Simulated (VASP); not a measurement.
Consider Ca3SnO.

```cif
data_structure
_symmetry_space_group_name_H-M 'P 1'
_symmetry_Int_Tables_number 1
_cell_length_a 4.8340
_cell_length_b 4.8340
_cell_length_c 4.8340
_cell_angle_alpha 90.000
_cell_angle_beta 90.000
_cell_angle_gamma 90.000
_cell_volume 112.96
loop_
_atom_site_label
_atom_site_type_symbol
_atom_site_fract_x
_atom_site_fract_y
_atom_site_fract_z
_atom_site_occupancy
Ca1 Ca 0.00000 0.50000 0.50000 1
Ca2 Ca 0.50000 0.00000 0.50000 1
Ca3 Ca 0.50000 0.50000 0.00000 1
Sn1 Sn 0.00000 0.00000 0.00000 1
O1 O 0.50000 0.50000 0.50000 1
```

Space group Pm-3m.

The calculation used VASP, Kohn-Sham DFT of a periodic cell, PBE, VASP PAW PBE potentials, recommended.

### What can the converged valence pseudo-density and electron localisation function tell about the bonding?

Ca–O (2.42 Å): ρ at the midpoint is about 0.24 e/Å³; the ELF peaks at about 0.85 in the valence shell of O, 0.6 Å from its nucleus, and drops to about 0.05 between the two atoms: a closed-shell, largely ionic contact.
Ca–Sn (3.42 Å): the density is about 0.13 e/Å³ at the midpoint, with its minimum of 0.11 e/Å³ about 1.5 Å from Ca; the ELF peaks at about 0.65 in the valence shell of Sn, 1.5 Å from its nucleus, and drops to about 0.10 between the two atoms.

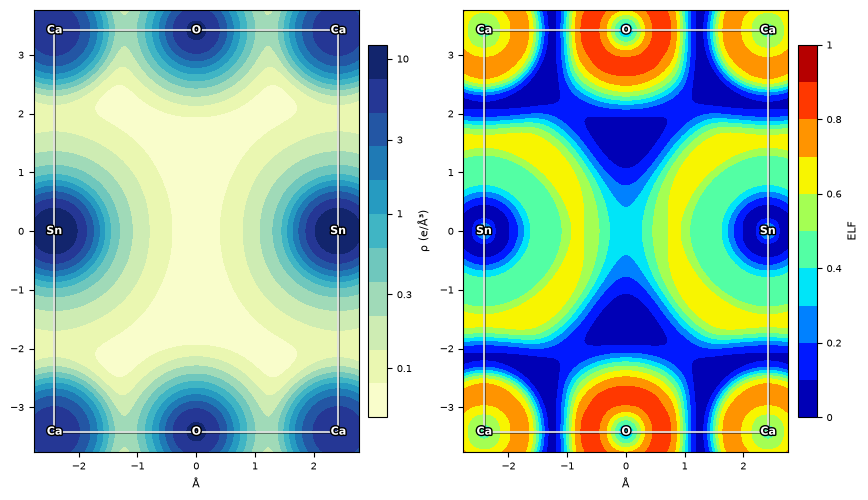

Computed valence pseudo-density and electron localisation function on the (11̄0) plane of the conventional cell, in this order. 

In a PAW calculation such maps are meaningful between the atoms, not at the nuclei.

Run time: the PBE single point behind this (5 atoms in its input) took 7.7 min on one MPI rank of Intel Xeon Platinum 8375C (Ice Lake). Launch command: `mpirun -np 1 vasp_std > vasp.out`. The host was shared with other jobs.
